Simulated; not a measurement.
**MgAl17N18 (cell with a defect): density, localisation and related maps**

```
Mg Al N
1.0
     4.69531   -2.71084    5.01804
     0.00000    5.42168    5.01804
    -4.69531   -2.71084    5.01804
Mg Al N
1 17 18
Cartesian
  -0.0028 -1.8061 7.4885
  -1.5709 0.9089 7.5192
  3.1321 -1.8051 7.5190
  -3.1386 -1.8055 7.5192
  1.5655 0.9085 7.5190
  1.5643 0.9001 12.5372
  -0.0029 3.6156 7.5311
  -0.0031 -1.8062 12.5211
  -1.5702 0.8996 12.5372
  -1.5854 -0.8925 10.0420
  -3.1364 1.8064 10.0287
  1.5794 -0.8926 10.0417
  -0.0029 1.8121 5.0108
  -0.0030 1.7964 10.0301
  -0.0030 -3.6333 10.0420
  -1.5784 -0.8966 5.0119
  3.1306 1.8065 10.0289
  1.5724 -0.8966 5.0127
  -0.0031 -1.8061 9.5907
  -1.5745 0.9056 9.4324
  -1.5640 0.9099 4.4145
  1.5581 0.9098 4.4145
  1.5687 0.9056 9.4325
  -3.1357 -1.8122 4.4143
  -0.0029 -1.8061 4.4343
  -0.0029 3.6156 4.4103
  3.1297 -1.8122 4.4145
  -1.6773 -0.8397 6.8926
  -3.1251 1.8129 6.9403
  1.6706 -0.8399 6.8930
  -0.0030 1.7990 1.9224
  -0.0028 1.8121 6.9293
  -0.0031 1.6824 11.9107
  -1.5647 -0.9043 1.9112
  3.1191 1.8130 6.9404
  1.5590 -0.9044 1.9110
```

Spin-polarised.

These are results of DFT PBE, scalar-relativistic, plane waves, PAW, not measurements.

The density is the valence pseudo-density of a PAW calculation; it isn't the true density close to the nuclei.

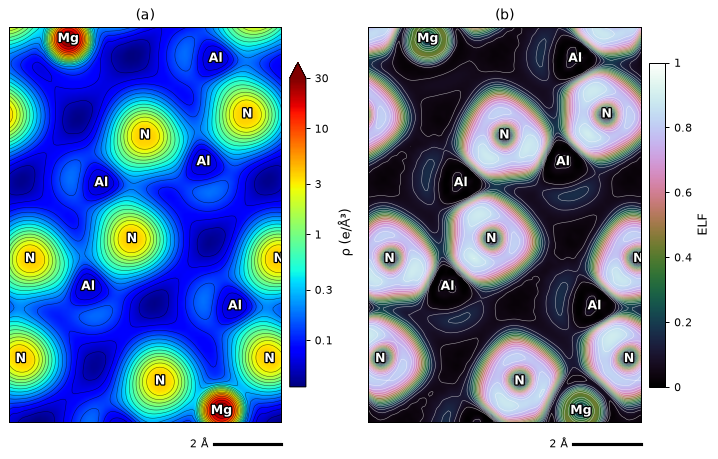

Figure 1. (a) valence pseudo-density; (b) electron localisation function on the (011̄) plane of the calculation cell.

### Interpret the plot.

- The section cuts through Mg, Al and N sites.
- Al–N (1.88 Å): ρ is about 0.69 e/Å³ halfway; the ELF peaks at about 0.90 between the atoms, as expected for a polar covalent bond.
- Mg–N (2.02 Å): the density is about 0.45 e/Å³ at the midpoint; the ELF peaks at about 0.85 in the valence shell of N, 0.7 Å from its nucleus, and falls to about 0.10 next to Mg; a closed-shell, largely ionic contact.
- Al–N (1.92 Å): the density is about 0.65 e/Å³ at the midpoint; the ELF peaks at about 0.90 between the atoms; a polar covalent bond.
- Mg–N (2.10 Å): ρ at the midpoint is about 0.37 e/Å³; the ELF peaks at about 0.80 in the valence shell of N, 0.7 Å from its nucleus, and falls to about 0.05 next to Mg: a largely ionic contact.
- Between the atoms the lowest density in this plane is 0.04 e/Å³.

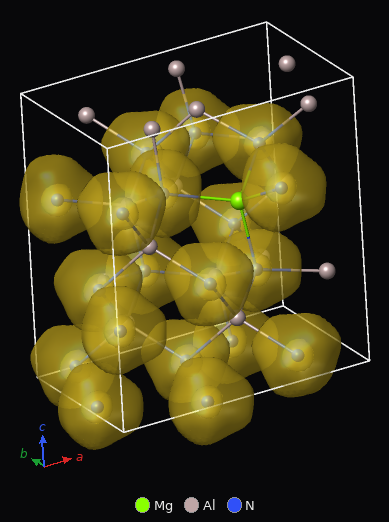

Figure 2. Isosurface of the ELF at 0.65 (yellow), seen slightly off an axis. Only the valence region is drawn (cores and ρ < 0.01 e/Å³ removed). Sticks mark near contacts.

### Identify the bonds, lone pairs and shells in this picture.

The ELF exceeds this value in 18 regions on N in which the atom's valence shell and bonds are merged, counted in one cell of 36 atoms. Regions shared between cells count once.


Al–N (1.86 Å): the ELF peaks at about 0.90 in the valence shell of N, 0.7 Å from its nucleus, and is about 0.85 at the midpoint.

The PBE relaxation behind this (36 atoms in its input) needed 78 s of wall time on 4 threads of virtual AMD Turin (Zen 5), with a peak memory of 1.2 GiB. The command was `dft run input.yaml --threads 4 --pin off --max-ram 10240MiB --backend cpu --events-out ev --progress --plain --runs-dir out`. The host was shared, and the program was a development build.
